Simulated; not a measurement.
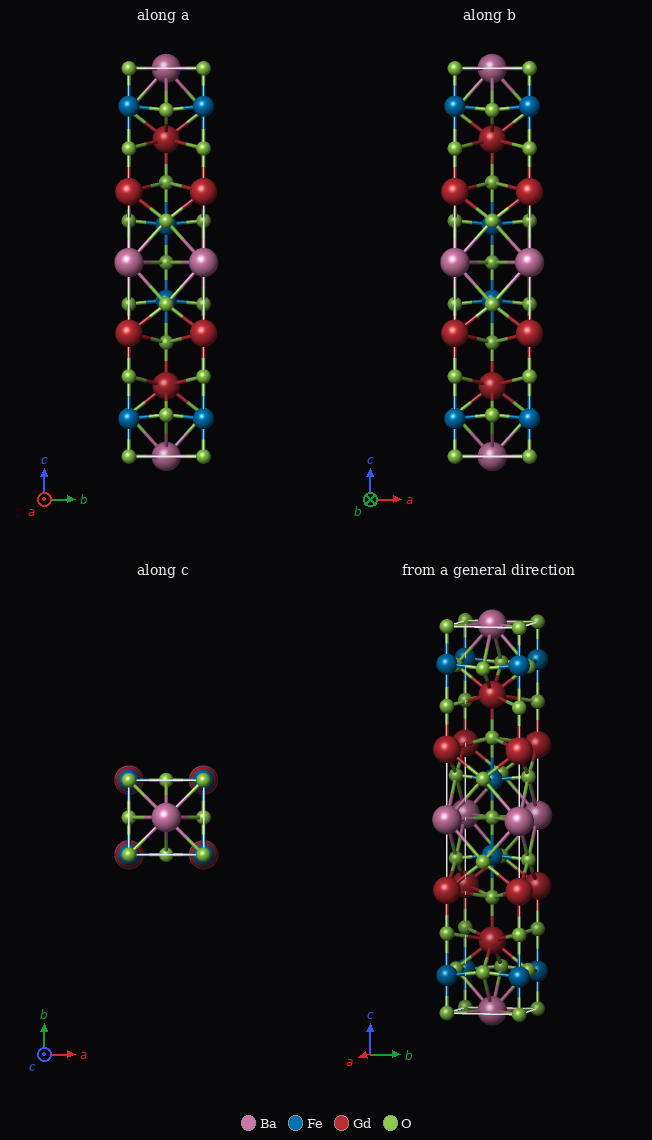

A ball-and-stick picture of a crystal structure, seen along the a axis, along the b axis, along the c axis and from a general direction. The edges of the conventional unit cell are marked.

The lattice constants are a = 3.960 Å, b = 3.960 Å, c = 20.594 Å, α = 90.00°, β = 90.00°, γ = 90.00°.

Treated as bonds: Ba–O up to 3.65 Å, Fe–O up to 2.51 Å, Gd–O up to 3.16 Å (cut-off distances).

> Formula?

BaGd$_{2}$Fe$_{2}$O$_{7}$. The cell holds 2 Ba, 4 Gd, 4 Fe, 14 O, counting shared atoms by their share.

> What lattice type does the structure have?

Body-centred tetragonal.

> Describe the connectivity.

The bonds build a three-dimensional framework.

The initial geometry was a structure based on an entry of the Materials Project, with elements exchanged, so it need not be a known form of the compound. Earlier steps of the study, as a rule a relaxation of our own, may have changed the cell and positions, so they can lie some per cent off the listed ones. An electronic-structure calculation with the program was run on it.

Timing: the PBE+U single point behind this (12 atoms in its input) took 16 s of wall time on 8 threads of Arm Neoverse V2, with a peak memory of 1.5 GiB. Launch command: `dft run input.yaml --threads 8 --pin off --max-ram 14336MiB --backend cpu --events-out ev --progress --plain --runs-dir out`. The host was shared, and the program was a development build.
